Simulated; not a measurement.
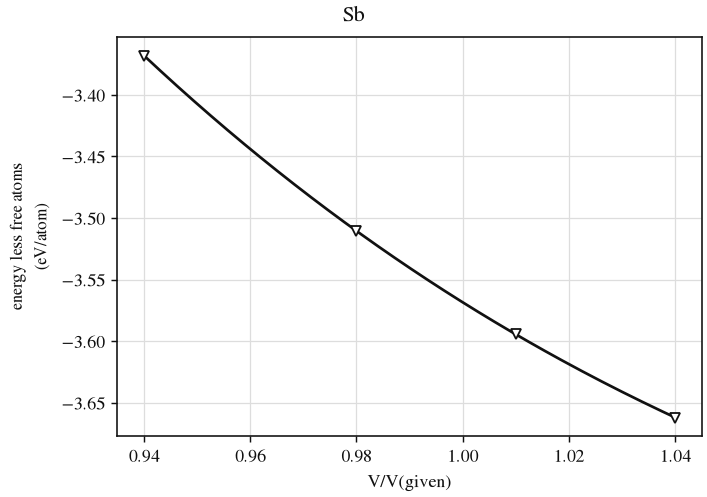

The picture above shows the energy less free atoms against V/V(given) for Sb, space group I4/mmm (No. 139).

Structure:
```
CELL_PARAMETERS angstrom
-1.50500 1.50500 2.48000
1.50500 -1.50500 2.48000
1.50500 1.50500 -2.48000
ATOMIC_POSITIONS crystal
Sb 0.00000 0.00000 0.00000
```

How it was computed, with an electronic-structure code: periodic Kohn-Sham DFT of a crystal at fixed atoms, scaled to the stated factor times the given cell; pressure positive in compression, energy less spherical unpolarised free atoms. Level: PBE.

| setting | value |
| --- | --- |
| method | all-electron LAPW |
| relativity | scalar |
| k mesh | 19×19×19 |
| occupations | Fermi–Dirac |
| smearing width | 0.05 eV |
| basis error target | 0.25 (meV/atom) |
| nucleus | Gaussian |

V(given) is 22.47 Å³/atom.

From this curve and the settings, what does the calculation give for the pressure at the same points?

The pressure falls from 28.9 GPa at V/V(given) 0.94 to 14.3 GPa at 1.04.

| V/V(given) | pressure (GPa) |
| --- | --- |
| 0.94 | 28.9 |
| 0.98 | 22.1 |
| 1.01 | 17.9 |
| 1.04 | 14.3 |

Note: no spin-orbit coupling on heavy atoms; the volumes run don't bracket the minimum of the energy, so any equilibrium value is extrapolated; the atomic fractions, and in a volume scan the shape, are frozen while scaling, which makes layered, chain and framework solids too stiff.

Timing: 4 timed runs behind this needed 34 to 40 s of wall time each, on one thread of Intel Xeon Platinum 8488C (Sapphire Rapids). Launch command: `dft run input.yaml --threads 1 --pin off --max-ram 3072MiB --backend cpu --events-out ev --progress --plain --runs-dir out`. The hosts were shared, so the times are rough. The program was a development build.
